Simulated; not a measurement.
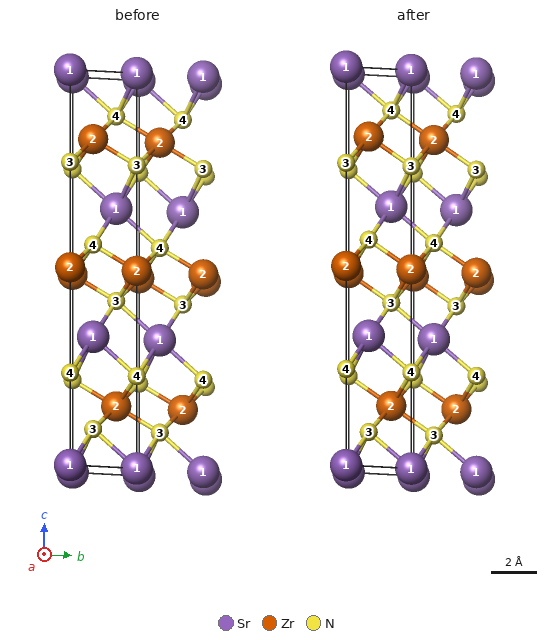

Left: a symmetric starting cell of SrZrN$_{2}$. Right: the same structure after one change, at the same scale. A ball-and-stick model of the conventional cell (3 times the calculation's cell), repeated 1 × 2 × 1 with one cell outlined, seen from a free direction. Lengths and directions refer to the drawn axes.

All numbers below come from DFT PBEsol, scalar-relativistic, plane waves, PAW. Settings: plane-wave cutoff 420 eV; k-point mesh 12 × 12 × 12; occupations gaussian; smearing width 0.05 eV; no spin polarisation.

Q: What distinguishes the right structure from the left one?

A: The cell is strained by +0.8 % along c and −2.2 % across it (volume −3.6 %) and the N atoms are displaced by 0.14 Å relative to the cell: N4 0.14 Å along +c. No relaxation follows. The starting cell wasn't computed here and needn't be at equilibrium, so pressure and forces aren't due to the change alone.

Q: And its effect?

A: Near-neighbour distances before and after: N–Sr 2.637 → 2.519 Å, N–Zr 2.282 → 2.329 Å. The space group stays R-3m (No. 166). The pressure is −0.7 GPa (not all of it need come from the change, since the unchanged cell can be under pressure at this level too). The principal stresses (compression positive) are −8.0 GPa along c and 3.0 GPa across it. The largest forces, 2.4 eV/Å, act on N3 and N4; on N4 it points along −c. The forces point straight back along the displacements (cosine −1.00).

Cost: the PBEsol single point behind this (4 atoms in its input) needed 22 s on one thread (processor not recorded). Launch command: `dft run input.yaml --threads 1 --pin off --max-ram 1331MiB --backend cpu --events-out ev --progress --plain --runs-dir out`. The program was a development build.
